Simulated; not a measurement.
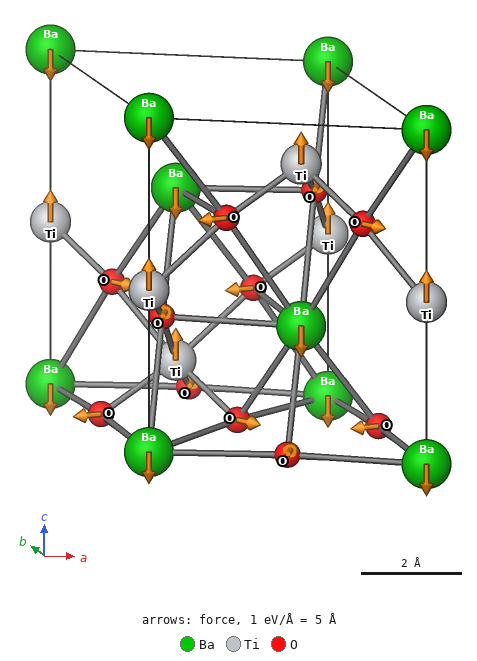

Starting geometry of crystalline BaTiO3 (built on the measured structure type) with the computed forces as orange arrows. Style: ball-and-stick. Shown: the conventional cell (3 times the calculation's cell), slightly off an axis. Lengths and directions refer to the drawn axes.

Method: DFT, PBE, plane waves, PAW. Set-up: plane-wave cutoff 420 eV; k-point mesh 6 × 6 × 6; occupations fermi dirac; smearing width 0.02 eV; no spin polarisation; cell and atoms relaxed; force threshold 0.005 eV/Å.

What follows when this structure is relaxed?

It isn't relaxed: the largest force vector, on the Ti atom, is 0.14 eV/Å. The final displacements have little in common with the starting forces (cosine between the two patterns −0.06). The atom that moves furthest relative to the cell is the Ba atom (0.038 Å along −c). Largest moves by element: Ba 0.038 Å, Ti 0.029 Å, O 0.023 Å. Cell: a = b 5.655 → 5.726 Å (+1.3 %), c 6.955 → 7.070 Å (+1.6 %). Volume +4.2 %. Among the contacts that change: Ba–O 2.885 → 2.977 Å, O–Ti 2.139 → 2.207 Å, Ba–Ti 3.370 → 3.434 Å, Ba–Ti 3.585 → 3.635 Å. Among the angles between lasting bonds that change: Ba–O–Ba 176.5° → 174.1°, O–Ti–O 172.2° → 169.9°, Ti–O–Ti 172.2° → 169.9°. The space group stays R3m (No. 160). The energy falls by 8.0 meV per atom in 8 accepted moves (10 points after the start). The largest force component goes from 0.14 to 0.0002 eV/Å. The pressure goes from 5.04 to 0.01 GPa. At 2 points the geometry stayed and the basis and grid were re-selected for the new cell (energy shift of 2.1 meV per atom at most each time).

The PBE relaxation behind this (5 atoms in its input) took 15 s on 4 threads of Arm Neoverse V2, with a peak memory of 0.43 GiB. The command was `dft run input.yaml --threads 4 --pin off --max-ram 7372MiB --backend cpu --events-out ev --progress --plain --runs-dir out`. The host was shared, so the time is rough. The program was a development build.
